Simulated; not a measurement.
# Run report: ZnO, single-point calculation (part 1 of 2)

The run: single-point calculation of ZnO (slab, 20 atoms in the cell). Method and program: DFT PBEsol, scalar-relativistic, plane waves, PAW, no spin polarisation.

The structure derives from an entry of the Crystallography Open Database. It belongs to a series of runs on one base structure; here: (1 0 1) slab cut from the bulk.

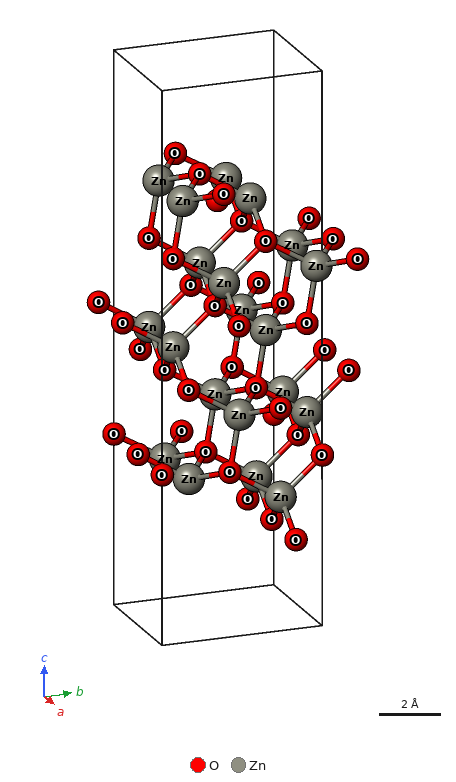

Fig. 1: The structure as given in the input (ball-and-stick view of the 2 × 1 repeat of the cell, with the vacuum cut short, seen slightly off an axis; bonded neighbours outside the cell are drawn too). Near neighbours in the crystal (not all of them lie inside the picture): O has 2 Zn at 1.97 Å; Zn has 4 O at 1.97 to 1.98 Å; Zn has 3 O at 1.97 to 1.98 Å; O has 4 Zn at 1.97 to 1.98 Å; O has 3 Zn at 1.97 to 1.98 Å.

Input file
```yaml
crystal:
  lattice:
    - [3.2300235058, 0.0, 0.0]
    - [-1.6150117529, 5.9172362761, 0.0]
    - [0.0, 0.0, 26.9140643044]
  atoms:
    - { symbol: O, position: [0.3895069378, 0.7790138757, 0.2786647128] }
    - { symbol: Zn, position: [0.879747049, 0.7594940981, 0.320282032] }
    - { symbol: Zn, position: [0.148370217, 0.2967404341, 0.3355465346] }
    - { symbol: O, position: [0.7326227778, 0.4652455556, 0.3549872256] }
    - { symbol: O, position: [0.0012459458, 0.0024918916, 0.3702517282] }
    - { symbol: Zn, position: [0.491486057, 0.982972114, 0.4118690474] }
    - { symbol: Zn, position: [0.760109225, 0.52021845, 0.42713355] }
    - { symbol: O, position: [0.3443617857, 0.6887235715, 0.446574241] }
    - { symbol: O, position: [0.6129849537, 0.2259699075, 0.4618387436] }
    - { symbol: Zn, position: [0.1032250649, 0.2064501299, 0.5034560628] }
    - { symbol: Zn, position: [0.3718482329, 0.7436964659, 0.5187205654] }
    - { symbol: O, position: [0.9561007937, 0.9122015874, 0.5381612564] }
    - { symbol: O, position: [0.2247239617, 0.4494479234, 0.553425759] }
    - { symbol: Zn, position: [0.7149640729, 0.4299281458, 0.5950430782] }
    - { symbol: Zn, position: [0.9835872409, 0.9671744818, 0.6103075808] }
    - { symbol: O, position: [0.5678398016, 0.1356796033, 0.6297482718] }
    - { symbol: O, position: [0.8364629696, 0.6729259393, 0.6450127744] }
    - { symbol: Zn, position: [0.3267030808, 0.6534061617, 0.6866300936] }
    - { symbol: Zn, position: [0.5953262488, 0.1906524977, 0.7018945962] }
    - { symbol: O, position: [0.1795788096, 0.3591576192, 0.7213352872] }
basis:
  ecutwfc: 420
kpoints:
  mp_grid: { grid: [9, 5, 1] }
hamiltonian:
  xc: pbesol
scf:
  occupations: { method: gaussian, width: 0.05 }
output:
  forces: true
  stress: true
  eigenvalues: true
efield:
  axis: 3
  dipole_correction: true
  ramp_width: 0.04
```

Run on 2 threads of AMD EPYC (Zen 5), 64 GiB of memory available, shared host.

Launched with:
```bash
dft run input.yaml --threads 2 --pin off --max-ram 5120MiB --backend cpu --events-out ev --progress --plain --runs-dir out
```

The program's output
```
Warning: crystal.symmetry: narrowed to the stabiliser of the k-point mesh — unitary ops 2 → 1; excluded 1 operation that carries a point of the 9×5×1 mesh (shift [0, 0, 0]) off the mesh (the run samples exactly the mesh kpoints.mp_grid names, as under crystal.symmetry.detect: false, and its converged state has the mesh's symmetry, not the crystal's; ε∞, the Born charges and the force constants of a linear response (`dielectric:` by the response, `phonons.method: dfpt`) are averaged over those of the crystal's operations that the state keeps within a tolerance, where `mesh_tensors`, `unaveraged_element` or `gamma_mean_max_change_ev_ang2` stands beside them; a row that `dielectric.field_direction` solves alone is averaged likewise, with nothing beside; a Γ-centred mesh of equal divisions is mapped onto itself by every operation and keeps the whole group, as does a half-shifted one under kpoints.further_shifts: images)
Engine: dft, x86_64-unknown-linux-gnu
Pseudopotentials: kind: paw
Pseudopotential: O, paw, valence charge 6, recommended cutoff 420 eV (normal), O.paw
Pseudopotential: Zn, paw, valence charge 12, recommended cutoff 420 eV (normal), Zn.paw
Functional definition: PBEsol
  exchange = pbesol_x
  correlation = pbesol_c
Crystal: 20 atoms, lattice volume = 514.403 Å³
Basis set: ecut = 420 eV, 10099 PW (Γ), exchange–correlation on 48×90×360 points (8 copies of the dense FFT grid, shifted against one another)
Bands: 110, of which v1, the nominal top of the filled ones, is band 90 counted from 1 (89 counted from 0)
Symmetry: 1 space group operations
k-points: 23 of 45 (time reversal used)
Non-local potential: O, projectors of the file, l = 0: 2, l = 1: 2, l = 2: 1
Non-local potential: Zn, projectors of the file, l = 0: 2, l = 1: 2, l = 2: 3, l = 3: 1
PAW form: soft (Blöchl's): semilocal exchange-correlation on the pseudo side does not see the compensation charge
PAW frozen core: O, regenerated for the run's functional, and the local potential with it (the file was generated under x = pbe(κ = 0.804, μ = 0.2195149727645171), c = pbe(β = 0.06672455060314922))
PAW frozen core: Zn, regenerated for the run's functional, and the local potential with it (the file was generated under x = pbe(κ = 0.804, μ = 0.2195149727645171), c = pbe(β = 0.06672455060314922))
PAW one-centre angular grid: O, 110 points (default); XC on 64 Gauss nodes
PAW one-centre angular grid: Zn, 590 points (default); XC on 64 Gauss nodes
Initial density: superposition of atomic densities (neutral atoms: chi_scale 0, normalization atom), corrected by the library's trained network
Initial wavefunctions: pseudopotential atomic-orbital guess
Functional: x = pbesol(κ = 0.804, μ = 0.12345679012345678), c = pbesol(β = 0.046)
SCF iter   1: F=—  HF=-38416.158280 eV  |F-HF|=—  |Δ(HF+E_count)|=         —  Δρ=1.10e-2  dr2=1.02e0  ethr=1.77e-3  p=0.200 e·Å  D=7.02e-2 V/Å  ΔV_dip=-1.89 eV  dr2_dipole=4.43e-1  V_vac-E_F(+/−)=5.19/7.08 eV  ⟨swp⟩=8.2  Hψ=12397  notcnv=0  defer=189
efield: sawtooth ramp at fractional position 0.9800 (placed from the atoms, in the widest stretch of the axis that holds none; the zero of the levels goes with the place), width 0.0400; the density the first Hamiltonian is built on has a dipole p = 0.200 e·Å; the dipole correction subtracts the counter field D = 7.02e-2 V/Å, which shifts the + side's vacuum level by -1.89 eV against the − side's; the planar-averaged density in the ramp window peaks in size at 2.2e-5 e/Å³
preconditioner: auto → LDOS  [insulator: Δε(μ)=0.103 eV  Ē_g=11.800 eV  σ=0.050 eV  W_gap=0.76  n_scr=102 (ndim 8)  ℏωp=22.0 eV  f_vac=0.507  D(μ)=4.44/eV (n_scr^D=20)  ε∞_Penn≈4.5  β→1.0]
SCF iter   2: F=—  HF=-38417.061171 eV  |F-HF|=—  |Δ(HF+E_count)|=   9.03e-1  Δρ=3.46e-2  dr2=3.46e1  ethr=5.65e-4  p=0.357 e·Å  D=1.26e-1 V/Å  ΔV_dip=-3.38 eV  dr2_dipole=2.36e1  V_vac-E_F(+/−)=4.14/7.52 eV  ⟨swp⟩=3.1  Hψ=5236  notcnv=0  defer=326  recentre
SCF iter   3: F=—  HF=-38416.034118 eV  |F-HF|=—  |Δ(HF+E_count)|=    1.03e0  Δρ=3.76e-3  dr2=1.65e-1  ethr=5.65e-4  p=0.218 e·Å  D=7.67e-2 V/Å  ΔV_dip=-2.06 eV  dr2_dipole=8.89e-2  V_vac-E_F(+/−)=5.13/7.19 eV  ⟨swp⟩=2.7  Hψ=5172  notcnv=0  defer=314
SCF iter   4: F=—  HF=-38416.018531 eV  |F-HF|=—  |Δ(HF+E_count)|=   1.56e-2  Δρ=2.00e-3  dr2=3.23e-2  ethr=9.16e-5  p=0.235 e·Å  D=8.26e-2 V/Å  ΔV_dip=-2.22 eV  dr2_dipole=1.13e-2  V_vac-E_F(+/−)=5.11/7.33 eV  ⟨swp⟩=2.0  Hψ=3121  notcnv=0  defer=314
SCF iter   5: F=—  HF=-38416.018215 eV  |F-HF|=—  |Δ(HF+E_count)|=   3.16e-4  Δρ=1.13e-3  dr2=8.67e-3  ethr=1.79e-5  p=0.236 e·Å  D=8.32e-2 V/Å  ΔV_dip=-2.24 eV  dr2_dipole=1.18e-3  V_vac-E_F(+/−)=5.13/7.37 eV  ⟨swp⟩=2.1  Hψ=2840  notcnv=0  defer=314
SCF iter   6: F=—  HF=-38416.018342 eV  |F-HF|=—  |Δ(HF+E_count)|=   1.28e-4  Δρ=7.14e-4  dr2=3.83e-3  ethr=4.82e-6  p=0.238 e·Å  D=8.39e-2 V/Å  ΔV_dip=-2.26 eV  dr2_dipole=1.12e-3  V_vac-E_F(+/−)=5.15/7.41 eV  ⟨swp⟩=2.0  Hψ=3428  notcnv=0  defer=314
SCF iter   7: F=—  HF=-38416.018472 eV  |F-HF|=—  |Δ(HF+E_count)|=   1.30e-4  Δρ=6.34e-4  dr2=2.00e-3  ethr=2.13e-6  p=0.241 e·Å  D=8.47e-2 V/Å  ΔV_dip=-2.28 eV  dr2_dipole=6.57e-5  V_vac-E_F(+/−)=5.15/7.43 eV  ⟨swp⟩=2.0  Hψ=2925  notcnv=0  defer=314
SCF iter   8: F=—  HF=-38416.018612 eV  |F-HF|=—  |Δ(HF+E_count)|=   1.40e-4  Δρ=4.62e-4  dr2=1.61e-3  ethr=1.11e-6  p=0.244 e·Å  D=8.57e-2 V/Å  ΔV_dip=-2.31 eV  dr2_dipole=3.71e-4  V_vac-E_F(+/−)=5.15/7.46 eV  ⟨swp⟩=2.0  Hψ=2436  notcnv=0  defer=314
SCF iter   9: F=—  HF=-38416.018689 eV  |F-HF|=—  |Δ(HF+E_count)|=   7.62e-5  Δρ=2.50e-4  dr2=4.63e-4  ethr=8.94e-7  p=0.244 e·Å  D=8.59e-2 V/Å  ΔV_dip=-2.31 eV  dr2_dipole=4.96e-5  V_vac-E_F(+/−)=5.15/7.46 eV  ⟨swp⟩=2.0  Hψ=2357  notcnv=0  defer=314
SCF iter  10: F=—  HF=-38416.018728 eV  |F-HF|=—  |Δ(HF+E_count)|=   3.92e-5  Δρ=1.54e-4  dr2=1.52e-4  ethr=2.57e-7  p=0.244 e·Å  D=8.60e-2 V/Å  ΔV_dip=-2.31 eV  dr2_dipole=8.37e-6  V_vac-E_F(+/−)=5.15/7.46 eV  ⟨swp⟩=2.0  Hψ=2606  notcnv=0  defer=314
SCF iter  11: F=—  HF=-38416.018746 eV  |F-HF|=—  |Δ(HF+E_count)|=   1.84e-5  Δρ=6.94e-5  dr2=2.55e-5  ethr=8.45e-8  p=0.244 e·Å  D=8.59e-2 V/Å  ΔV_dip=-2.31 eV  dr2_dipole=7.74e-8  V_vac-E_F(+/−)=5.15/7.46 eV  ⟨swp⟩=2.0  Hψ=3078  notcnv=0  defer=314
SCF iter  12: F=—  HF=-38416.018693 eV  |F-HF|=—  |Δ(HF+E_count)|=   5.26e-5  Δρ=4.74e-5  dr2=1.48e-5  ethr=1.42e-8  p=0.244 e·Å  D=8.57e-2 V/Å  ΔV_dip=-2.31 eV  dr2_dipole=1.84e-6  V_vac-E_F(+/−)=5.15/7.45 eV  ⟨swp⟩=2.0  Hψ=4370  notcnv=0  defer=314
SCF iter  13: F=—  HF=-38416.018698 eV  |F-HF|=—  |Δ(HF+E_count)|=   4.01e-6  Δρ=1.89e-5  dr2=2.19e-6  ethr=8.20e-9  p=0.243 e·Å  D=8.56e-2 V/Å  ΔV_dip=-2.30 eV  dr2_dipole=4.09e-7  V_vac-E_F(+/−)=5.15/7.45 eV  ⟨swp⟩=2.0  Hψ=2837  notcnv=0  defer=314
SCF iter  14: F=—  HF=-38416.018699 eV  |F-HF|=—  |Δ(HF+E_count)|=   1.79e-6  Δρ=9.88e-6  dr2=6.04e-7  ethr=1.22e-9  p=0.243 e·Å  D=8.56e-2 V/Å  ΔV_dip=-2.30 eV  dr2_dipole=1.70e-8  V_vac-E_F(+/−)=5.15/7.45 eV  ⟨swp⟩=2.0  Hψ=3982  notcnv=0  defer=314
SCF iter  15: F=—  HF=-38416.018700 eV  |F-HF|=—  |Δ(HF+E_count)|=   5.11e-7  Δρ=4.47e-6  dr2=1.12e-7  ethr=3.36e-10  p=0.243 e·Å  D=8.55e-2 V/Å  ΔV_dip=-2.30 eV  dr2_dipole=6.96e-9  V_vac-E_F(+/−)=5.15/7.45 eV  ⟨swp⟩=2.0  Hψ=4004  notcnv=0  defer=314
SCF iter  16: F=-38416.018700 eV  HF=-38416.018700 eV  |F-HF|=1.27e-7  |Δ(HF+E_count)|=   4.16e-7  Δρ=2.02e-6  dr2=2.61e-8  ethr=5.56e-11  p=0.243 e·Å  D=8.55e-2 V/Å  ΔV_dip=-2.30 eV  dr2_dipole=3.60e-9  V_vac-E_F(+/−)=5.15/7.45 eV  ⟨swp⟩=18.2  Hψ=15262  notcnv=0
SCF 1 converged in 16 iterations: F = -38416.018700 eV  dr2 = 2.61e-8
  greatest PAW one-centre occupation: 0.988 electrons in one spin orbital (limit 2), on the Zn atom at site 18 (counted from 0), in its partial waves of l = 2
```

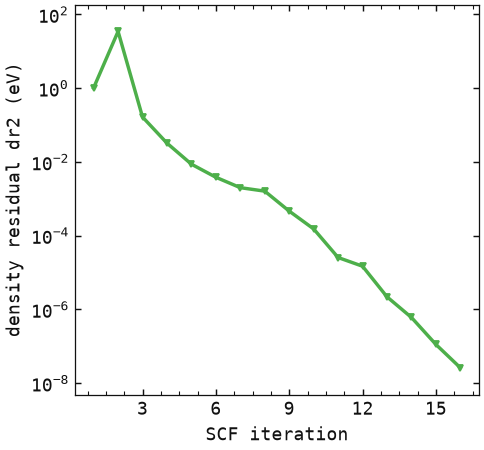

Fig. 2: Convergence of the self-consistent field: density residual dr2 against the SCF iteration. The residual comes down, with one marked jump up, by a factor of about 30, at step 2.

```
SCF converged after 16 iterations
Free energy (F): -38416.018700 eV
Harris-Foulkes:  -38416.018700 eV  (|F-HF|=1.27e-7)
Internal energy: -38416.007048 eV  (E = F + TS)
E sigma→0 (E₀):  -38416.012874 eV
Entropy (-TS):   -0.011652 eV (-0.583 meV/atom)
Fermi energy:    0.417638 eV
Dipole field:    D = 0.085487 V/Å  (p = 0.243019 e·Å, saw-weighted, corrected)
Work function:   Φ+ = 5.1482 eV   Φ− = 7.4489 eV
Levels:          The Fermi level and band energies are counted from a zero that moves with the ramp; work functions are not
--- Per-component energies (eV) ---
  E_band       = -1082.058261
  E_kinetic    = 3042.431012
  E_local      = -222676.803994  (includes V_loc(G=0)·N_el)
  E_nonlocal   = 6683.445762
  E_hartree    = 108843.917075
  E_xc         = -2070.308650
  E_vxc        = -1440.967630  (∫ρ·V_xc dr)
  E_paw        = -19465.960886  (= ΣΔE_a)
  E_vpaw       = -4375.004196  (= ΣTr[D̂ρ^β])
  E_aug_tail   = 0.020810  (compensation charges beyond the density's cutoff)
  E_efield     = 0.010387  (sawtooth field / dipole correction)
  E_vefield    = -3.040659  (∫n·V_field dr)
  E_ewald      = 87218.915008
  E_core_change = 8.326428  (= ΣΔE_core)
  E_smearing   = -0.011652  (= −TS)
  E_closure    = -0.000000  (closes the sum)
  Σ components = -38416.018700   (vs F -38416.018700, Δ=0.00e0)
```

Time and hardware: the PBEsol single point behind this (20 atoms in its input) took 42 s of wall time on 2 threads of AMD EPYC 9R45 (Zen 5). The machine was shared with other jobs. The program was a development build.
